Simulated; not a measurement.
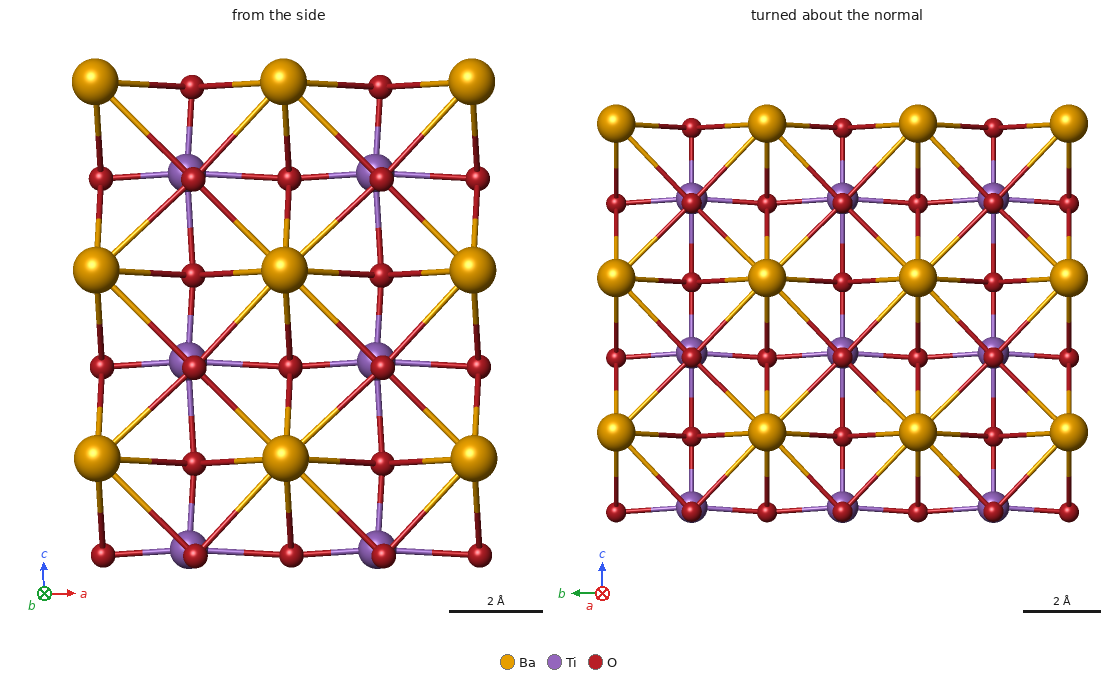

A ball-and-stick picture of a periodic slab, seen from the side and turned about the normal. The surface normal points up in side views; the vacuum is left out. 2×3 cells are drawn in the plane, with atoms at the edges repeated.

The cell holds 3 Ba, 3 Ti, 9 O.

Which elements lie outermost on each side?

The top face ends in Ba and O, the bottom face in O and Ti. The faces differ, so the slab can carry a dipole.

What height do the atoms span?

About 10 Å from the lowest to the highest atom.

Write the layer sequence, upper face first.

Six planes: BaO / TiO2 / BaO / TiO2 / BaO / TiO2.

The structure comes from a structure as deposited in the Crystallography Open Database. The crystal was then opened or pressed together across a cut. The program was used for an electronic-structure calculation on it.

At this level of theory the run's own cell isn't at rest (forces up to 1.7 eV/Å), so its distances can differ from those at equilibrium, the more so the softer the solid.

The r2SCAN single point behind this (15 atoms in its input) needed 80 s of wall time on 2 threads of Intel Xeon at 2.7 GHz, with a peak memory of 1.3 GiB. The host was shared, and the program was a development build.
